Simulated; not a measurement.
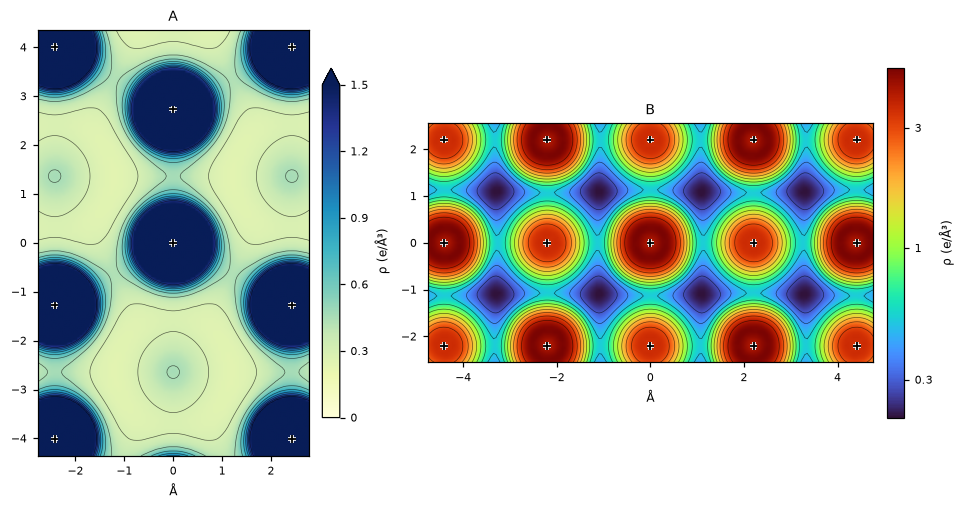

The valence pseudo-density of 2 systems, each on a plane through atoms (crosses mark nuclei in the plane).

All numbers below come from DFT r2SCAN, scalar-relativistic, plane waves, PAW.

System 1: NbN, the (010) plane of the conventional cell. Space group Fm-3m.

```
Nb N
1.0
     4.41165    0.00000    0.00000
     0.00000    4.41165    0.00000
     0.00000    0.00000    4.41165
Nb N
4 4
Direct
  0.50000 0.00000 0.00000
  0.00000 0.50000 0.00000
  0.00000 0.00000 0.50000
  0.50000 0.50000 0.50000
  0.00000 0.00000 0.00000
  0.50000 0.50000 0.00000
  0.50000 0.00000 0.50000
  0.00000 0.50000 0.50000
```

System 2: BW$_{2}$, the (110) plane of the conventional cell. Space group I4/mcm; changed on purpose from its base cell (volume × 1.06, shape and atoms relaxed); computed pressure about −18 GPa in this cell.

```
B W
1.0
     5.66913    0.00000    0.00000
     0.00000    5.66913    0.00000
     0.00000    0.00000    4.85334
B W
4 8
Direct
  0.00000 0.00000 0.25000
  0.50000 0.50000 0.75000
  0.00000 0.00000 0.75000
  0.50000 0.50000 0.25000
  0.17034 0.67034 0.00000
  0.67034 0.17034 0.50000
  0.32966 0.17034 0.00000
  0.82966 0.67034 0.50000
  0.82966 0.32966 0.00000
  0.32966 0.82966 0.50000
  0.17034 0.32966 0.50000
  0.67034 0.82966 0.00000
```

**Match each panel to its system.**

Panel A is system 2, BW$_{2}$: the plane holds W. W–W (2.73 Å): ρ is about 0.46 e/Å³ halfway. Panel B is system 1, NbN: the plane holds Nb and N. Nb–N (2.21 Å): ρ at the midpoint is about 0.53 e/Å³.

Wall times: r2SCAN cell relaxation (2 atoms), 10 s on 2 threads; r2SCAN fixed-volume relaxation (6 atoms), 2.7 min on one thread. They ran on Arm Neoverse V1. Launch command of the longer: `dft run input.yaml --threads 1 --pin off --max-ram 2560MiB --backend cpu --events-out ev --progress --plain --runs-dir out`. The times give a sense of scale, and aren't a controlled comparison. The hosts were shared, so the times are rough. The program was a development build.
